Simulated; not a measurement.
Consider AlGaAs2.

Input

```
crystal:
  lattice:
    - [2.028655882, -3.5137350587, 0.0]
    - [2.028655882, 1.1712450196, 6.6234030866]
    - [-6.0859676461, -3.5137350587, 0.0]
  atoms:
    - { symbol: Al, position: [0.4380262646, 0.9991891509, 0.499729717] }
    - { symbol: Al, position: [0.0619737354, 0.9991891509, 0.999729717] }
    - { symbol: Ga, position: [0.6244666492, 0.5004876173, 0.0001625391] }
    - { symbol: Ga, position: [-0.1244666492, 0.5004876173, 0.5001625391] }
    - { symbol: As, position: [0.3864043831, 0.3738989855, 0.6246329952] }
    - { symbol: As, position: [0.1135956169, 0.3738989855, 0.1246329952] }
    - { symbol: As, position: [0.5655369661, 0.8764272463, 0.1254757488] }
    - { symbol: As, position: [-0.0655369661, 0.8764272463, 0.6254757488] }
basis:
  ecutwfc: 420
kpoints:
  mp_grid: { grid: [8, 4, 4] }
hamiltonian:
  xc: pbe
  pseudopotentials: { kind: paw, paw: { folder: soft_1 } }
scf:
  occupations: { method: gaussian, width: 0.05 }
output:
  forces: true
  stress: true
  eigenvalues: true
  write_density: true
  write_potential: true
  elf: true
  volumetric_format: npy
```

Command:

```sh
dft run input.yaml --threads 2 --pin off --max-ram 4096MiB --backend cpu --events-out ev --progress --plain --runs-dir out
```

Below, planes, directions and counts refer to the conventional cell (a = 7.03 Å, b = 4.06 Å, c = 7.03 Å, α = 90.00°, β = 109.48°, γ = 90.00°).

Space group Pc; a point of a scan over the structure, not its minimum; a cell that goes back to a database of computed crystals (as listed there, or changed since), not necessarily the ambient phase; not relaxed (largest force 0.8 eV/Å); PAW files of the earlier set (soft_1).

Method: DFT PBE, scalar-relativistic, plane waves, PAW.

> What will maps of the valence pseudo-density and electron localisation function show?

Ga–As (2.45 Å): ρ at the midpoint is about 0.49 e/Å³; the ELF peaks at about 0.75 between the atoms, as expected for localised, covalent bonding.
Al–As (2.47 Å): ρ at the midpoint is about 0.47 e/Å³; the ELF peaks at about 0.90 between the atoms, as expected for a shared electron pair.
Ga–As (2.52 Å): ρ at the midpoint is about 0.43 e/Å³; the ELF peaks at about 0.80 between the atoms, as expected for localised, covalent bonding.

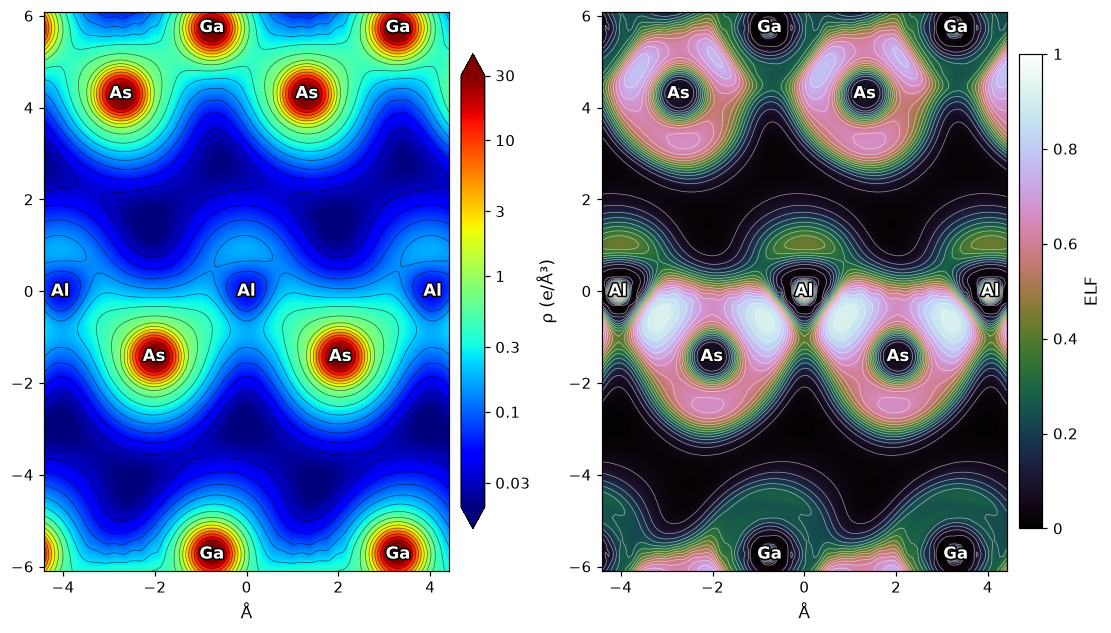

Computed valence pseudo-density and electron localisation function on the (101) plane of the conventional cell, in this order. 

In a PAW calculation such maps are meaningful between the atoms, not at the nuclei.

Timing: the PBE single point behind this (8 atoms in its input) needed 87 s on 2 threads of Arm Neoverse N1, with a peak memory of 0.65 GiB. The host was shared, and the program was a development build.
